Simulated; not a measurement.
```cif
data_structure
_symmetry_space_group_name_H-M 'P 1'
_symmetry_Int_Tables_number 1
_cell_length_a 7.3106
_cell_length_b 7.3106
_cell_length_c 9.8340
_cell_angle_alpha 70.349
_cell_angle_beta 70.349
_cell_angle_gamma 71.250
_cell_volume 453.09
loop_
_atom_site_label
_atom_site_type_symbol
_atom_site_fract_x
_atom_site_fract_y
_atom_site_fract_z
_atom_site_occupancy
Si1 Si 0.10189 0.56478 0.95660 1
Si2 Si 0.40252 0.93577 0.04031 1
Si3 Si 0.00316 0.00072 0.27262 1
O1 O 0.32326 0.46125 0.98264 1
O2 O 0.18318 0.04405 0.12442 1
O3 O 0.93041 0.51671 0.11049 1
O4 O 0.57901 0.30902 0.14919 1
O5 O 0.92026 0.19214 0.34239 1
O6 O 0.57527 0.98321 0.08321 1
Si4 Si 0.09669 0.56708 0.45688 1
Si5 Si 0.39794 0.93257 0.53862 1
Si6 Si 0.99864 0.99846 0.77150 1
O7 O 0.31817 0.45583 0.48161 1
O8 O 0.17475 0.03946 0.61950 1
O9 O 0.93217 0.51517 0.61413 1
O10 O 0.57884 0.30897 0.64605 1
O11 O 0.92080 0.18993 0.84126 1
O12 O 0.56148 0.98465 0.58879 1
Si7 Si 0.60309 0.06892 0.20504 1
Si8 Si 0.89723 0.43225 0.28950 1
Si9 Si 0.49590 0.49925 0.52102 1
O13 O 0.82772 0.96483 0.22491 1
O14 O 0.67207 0.53667 0.36819 1
O15 O 0.43302 0.01863 0.35940 1
O16 O 0.08403 0.80607 0.39618 1
O17 O 0.41352 0.69329 0.58855 1
O18 O 0.06473 0.48323 0.33586 1
Si10 Si 0.59636 0.06994 0.70757 1
Si11 Si 0.90268 0.42888 0.79257 1
Si12 Si 0.50152 0.50182 0.02364 1
O19 O 0.81771 0.95996 0.73216 1
O20 O 0.68214 0.53896 0.87427 1
O21 O 0.42659 0.02385 0.86244 1
O22 O 0.07942 0.80440 0.89496 1
O23 O 0.42214 0.69637 0.08978 1
O24 O 0.07522 0.47414 0.83710 1
H1 H 0.74965 0.75053 0.45880 1
```

PAW files of the earlier set (soft_1); spin-polarised.

These are results of DFT PBEsol, scalar-relativistic, plane waves, PAW, not measurements.

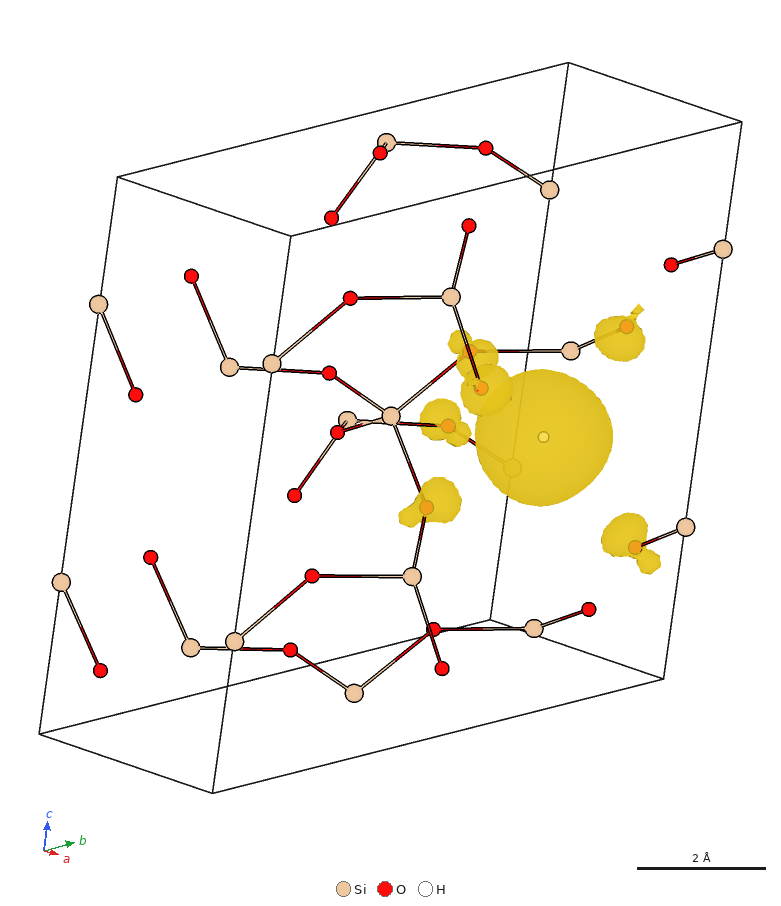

Si12HO24 (cell with a defect). Isosurface of the spin density at +0.03 e/Å³ (yellow), seen slightly off an axis. Sticks mark near contacts.

In a PAW calculation such maps are meaningful between the atoms, not at the nuclei.

Q: Which atoms carry the moments, and with what signs?

A: The largest spin moments sit on H: +0.7 μB in one cell of 37 atoms: a single local moment. The cell of the calculation (37 atoms) carries 1.0 μB of net spin moment.

Cost: the PBEsol relaxation behind this (37 atoms in its input) needed 4 min (wall time) on 2 threads of Arm Neoverse V2, with a peak memory of 1.1 GiB. The command was `dft run input.yaml --threads 2 --pin off --max-ram 5120MiB --backend cpu --events-out ev --progress --plain --runs-dir out`. The host was shared with other jobs. The program was a development build.
